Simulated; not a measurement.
**Run report: In$_{15}$Ga$_{16}$As$_{32}$, single-point calculation (part 1 of 3)**

- system: In$_{15}$Ga$_{16}$As$_{32}$ (defect cell, 63 atoms in the cell)
- method: DFT PBE, scalar-relativistic, plane waves, PAW, spin-polarised

The structure derives from a Materials Project entry.

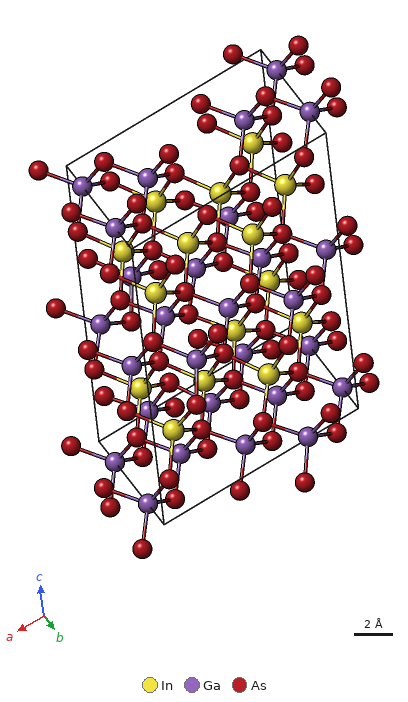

*The structure (ball-and-stick view of the cell of the calculation, seen at an oblique angle; bonded neighbours outside the cell are drawn too). An atom can appear more than once, as a periodic image.*

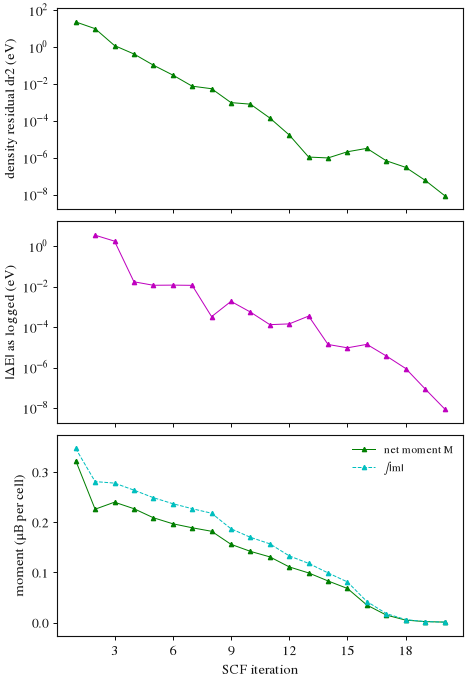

*Convergence of the self-consistent field: density residual dr2, size of the energy change and magnetic moment against the SCF iteration.*

The residual comes down, with one marked jump up, by a factor of about 2, at step 15. The net moment goes from 0.3 to 0.0 μB per cell, and ∫|m| falls to zero.

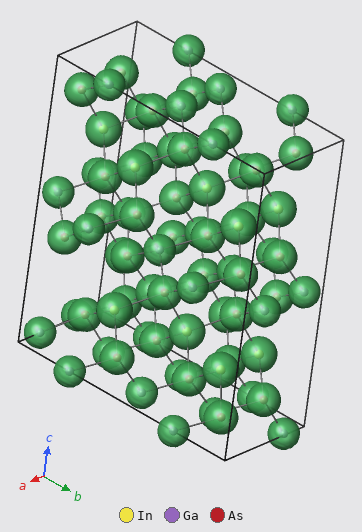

*Isosurface of the valence charge density (pseudo) at 0.8 e/Å³ (green), seen slightly off an axis. Sticks mark near contacts. The outline is the calculation cell.*

At this value the density breaks into separate islands; it holds about 70 % of the electrons treated as valence (semicore included). It is pinched off along the Ga–As (2.51 Å), In–As (2.65 Å) and In–As (2.69 Å) contacts. On the grid the lowest density along these lines, outside the cores, is 0.38 e/Å³ (Ga–As, 2.51 Å), 0.4 e/Å³ (In–As, 2.65 Å) and 0.37 e/Å³ (In–As, 2.69 Å). The fields are those of the smooth PAW valence density.

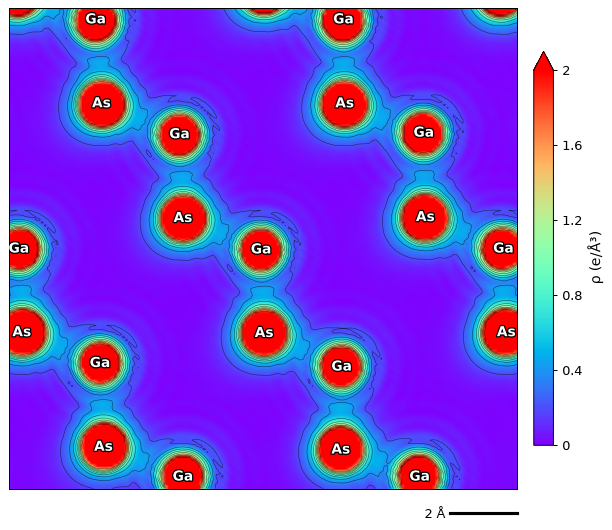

*Valence pseudo-density on the (11̄0) plane of the calculation cell.*

Ga–As (2.54 Å): the density is about 0.49 e/Å³ at the midpoint, with its minimum of 0.35 e/Å³ about 1.0 Å from Ga. Away from the nuclei the density in this plane falls to 0.004 e/Å³ at its lowest.

The input and output of the run follow.

Input:
```yaml
crystal:
  lattice:
    - [-8.450002, -8.450002, 0.0]
    - [8.450002, -8.450002, 0.0]
    - [0.0, 8.450002, 11.924296]
  atoms:
    - { symbol: In, position: [0.8741052969, 0.3740962996, 0.7485195553] }
    - { symbol: In, position: [0.6249725195, 0.1248346333, 0.7495370714] }
    - { symbol: In, position: [0.8672642353, 0.3672819138, 0.2472742836] }
    - { symbol: In, position: [0.6249042957, 0.6255261947, 0.7506254718] }
    - { symbol: In, position: [0.8701151782, 0.8822317316, 0.2525610993] }
    - { symbol: In, position: [0.1249704422, 0.1249167507, 0.2500642085] }
    - { symbol: In, position: [0.3749663105, 0.3749511236, 0.7500975476] }
    - { symbol: In, position: [0.6248815538, 0.6249444772, 0.2500468563] }
    - { symbol: In, position: [0.8750123619, 0.8748674474, 0.7500120663] }
    - { symbol: In, position: [0.1254787709, 0.1248993073, 0.7506064317] }
    - { symbol: In, position: [0.3827137229, 0.3698669376, 0.2528280628] }
    - { symbol: In, position: [0.124349364, 0.6241760352, 0.7494580689] }
    - { symbol: In, position: [0.3798662264, 0.8799135235, 0.247513331] }
    - { symbol: In, position: [0.1249989719, 0.6248607458, 0.2500411066] }
    - { symbol: In, position: [0.3756168687, 0.8756264619, 0.7515790658] }
    - { symbol: Ga, position: [0.7469412551, 0.0066251795, 0.0058368282] }
    - { symbol: Ga, position: [-0.0088772814, 0.243506495, 0.49426755] }
    - { symbol: Ga, position: [0.7505409179, 0.0029587335, 0.4943938967] }
    - { symbol: Ga, position: [0.0011038584, 0.2491126594, 0.0007748246] }
    - { symbol: Ga, position: [0.7431424094, 0.4910980988, 0.4941591727] }
    - { symbol: Ga, position: [-0.0005697354, 0.7514576419, 0.0006863954] }
    - { symbol: Ga, position: [0.2586264574, -0.0007987616, 0.0058072974] }
    - { symbol: Ga, position: [0.5028229656, 0.2509307605, 0.4943237012] }
    - { symbol: Ga, position: [0.7489830913, 0.5010249161, 0.0007012271] }
    - { symbol: Ga, position: [-0.0017800119, 0.748731742, 0.4992672134] }
    - { symbol: Ga, position: [0.2503627051, 0.0009003272, 0.4994455818] }
    - { symbol: Ga, position: [0.5064734304, 0.2469896203, 0.0058500291] }
    - { symbol: Ga, position: [0.2486537204, 0.4984278564, 0.4992926734] }
    - { symbol: Ga, position: [0.4991881865, 0.7587881342, 0.0058610657] }
    - { symbol: Ga, position: [0.2514849201, 0.499520818, 0.0007877251] }
    - { symbol: Ga, position: [0.5007661006, 0.7503823137, 0.4994262398] }
    - { symbol: As, position: [0.7961527182, 0.0754933285, 0.3719408468], spin: 0.2 }
    - { symbol: As, position: [0.8162947746, 0.0675106294, 0.8862285925] }
    - { symbol: As, position: [0.5760097006, 0.2954187052, 0.3717405834], spin: 0.2 }
    - { symbol: As, position: [0.8178952453, 0.5670187918, 0.88517964] }
    - { symbol: As, position: [0.3186928156, 0.0679213773, 0.384423296] }
    - { symbol: As, position: [0.5676359418, 0.316005675, 0.8862252317] }
    - { symbol: As, position: [0.8161550134, 0.5653384724, 0.3842261314] }
    - { symbol: As, position: [0.3179596969, 0.0680019918, 0.8861664082] }
    - { symbol: As, position: [0.5680451748, 0.8179862138, 0.8861607838] }
    - { symbol: As, position: [0.0653850477, 0.3162287788, 0.3842394593] }
    - { symbol: As, position: [0.3185451604, 0.5699020063, 0.8862995678] }
    - { symbol: As, position: [0.5678165038, 0.8186270247, 0.384373405] }
    - { symbol: As, position: [0.0670899832, 0.3178982636, 0.8851932309] }
    - { symbol: As, position: [0.3193481274, 0.5653010871, 0.3848588452] }
    - { symbol: As, position: [0.0700014592, 0.8183187928, 0.8861969172] }
    - { symbol: As, position: [0.0655247065, 0.8191595565, 0.3848666383] }
    - { symbol: As, position: [0.9317237033, 0.4318495347, 0.6138959116] }
    - { symbol: As, position: [0.6816803011, 0.1818846386, 0.6139879852] }
    - { symbol: As, position: [0.9305876696, 0.4306179272, 0.1152064417] }
    - { symbol: As, position: [0.6740027114, 0.1740029771, 0.128330126], spin: 0.2 }
    - { symbol: As, position: [0.9311704629, 0.9335751464, 0.115709123] }
    - { symbol: As, position: [0.433569681, 0.4315253693, 0.6139005053] }
    - { symbol: As, position: [0.6819449154, 0.6843257438, 0.115717572] }
    - { symbol: As, position: [0.9313498611, 0.933716038, 0.6138031792] }
    - { symbol: As, position: [0.1798557265, 0.1823420678, 0.6138784776] }
    - { symbol: As, position: [0.4335788881, 0.4311824835, 0.1158491556] }
    - { symbol: As, position: [0.682245235, 0.6799334919, 0.6138781762] }
    - { symbol: As, position: [0.1844292202, 0.1820253842, 0.1158221752] }
    - { symbol: As, position: [0.4539982404, 0.9540373786, 0.1283337981], spin: 0.2 }
    - { symbol: As, position: [0.1844384584, 0.6844936777, 0.1152604162] }
    - { symbol: As, position: [0.4318590642, 0.9319011601, 0.6149433503] }
    - { symbol: As, position: [0.1826279109, 0.6827337954, 0.6148648619] }
magnetization:
  spin_polarized: true
basis:
  ecutwfc: 420
  fft_grid_basis: typed
kpoints:
  mp_grid: { grid: [1, 1, 1] }
hamiltonian:
  xc: pbe
  pseudopotentials: { kind: paw }
scf:
  occupations: { method: gaussian, width: 0.05 }
output:
  forces: true
  stress: false
  eigenvalues: true
  bader: true
  write_density: true
  volumetric_format: npy
  populations: true
```

Run as:
```bash
dft run input.yaml --threads 8 --pin off --max-ram 16384MiB --backend cpu --events-out ev --progress --plain --runs-dir out
```

The program's output:
```
Engine: dft, aarch64-unknown-linux-gnu
Pseudopotentials: kind: paw
Pseudopotential: In, paw, valence charge 13, recommended cutoff 420 eV (normal), In.paw
Pseudopotential: Ga, paw, valence charge 13, recommended cutoff 420 eV (normal), Ga.paw
Pseudopotential: As, paw, valence charge 15, recommended cutoff 420 eV (normal), As.paw
Functional definition: PBE
  parameter kappa = 0.804
  parameter beta = 0.06672455060314922
  exchange = pbe_x(kappa = kappa, mu = beta*pi^2/3)
  correlation = pbe_c(beta = beta)
Crystal: 63 atoms, lattice volume = 1702.850 Å³
Basis set: ecut = 420 eV, 33395 PW (Γ), exchange–correlation on 160×160×200 points (8 copies of the dense FFT grid, shifted against one another)
Bands: 531, of which v1, the nominal top of the filled ones, is band 442 counted from 1 (441 counted from 0)
Symmetry: 1 space group operations
Space group: P1 (ITA 1), of the structure as read, at distance tolerance 1.2e-4 Å
Magnetic group: BNS 1.1 (UNI 1), of the structure as read, at distance tolerance 1.2e-4 Å
k-points: 1
Non-local potential: In, projectors of the file, l = 0: 2, l = 1: 2, l = 2: 2, l = 3: 2
Non-local potential: Ga, projectors of the file, l = 0: 2, l = 1: 2, l = 2: 3, l = 3: 1
Non-local potential: As, projectors of the file, l = 0: 2, l = 1: 2, l = 2: 3, l = 3: 1
PAW form: soft (Blöchl's): semilocal exchange-correlation on the pseudo side does not see the compensation charge
PAW one-centre angular grid: In, 590 points (default); XC on 64 Gauss nodes
PAW one-centre angular grid: Ga, 590 points (default); XC on 64 Gauss nodes
PAW one-centre angular grid: As, 590 points (default); XC on 64 Gauss nodes
Initial density: superposition of atomic densities (chi_scale 0.1, normalization cell)
Starting moments: Σ|m| = 0.8 μB on 4 of 63 sites
Initial wavefunctions: pseudopotential atomic-orbital guess
Functional: x = pbe(κ = 0.804, μ = 0.2195149727645171), c = pbe(β = 0.06672455060314922)
iter 1 solved again at ethr=2.62e-3 eV; its pass at ethr=3.10e-3 eV (dr2=2.32e1 eV) is discarded
```

Time and hardware: the run behind this (63 atoms in its input) took 2.1 min of wall time on 8 threads of Arm Neoverse V2, with a peak memory of 4.6 GiB. The host was shared with other jobs. The program was a development build.
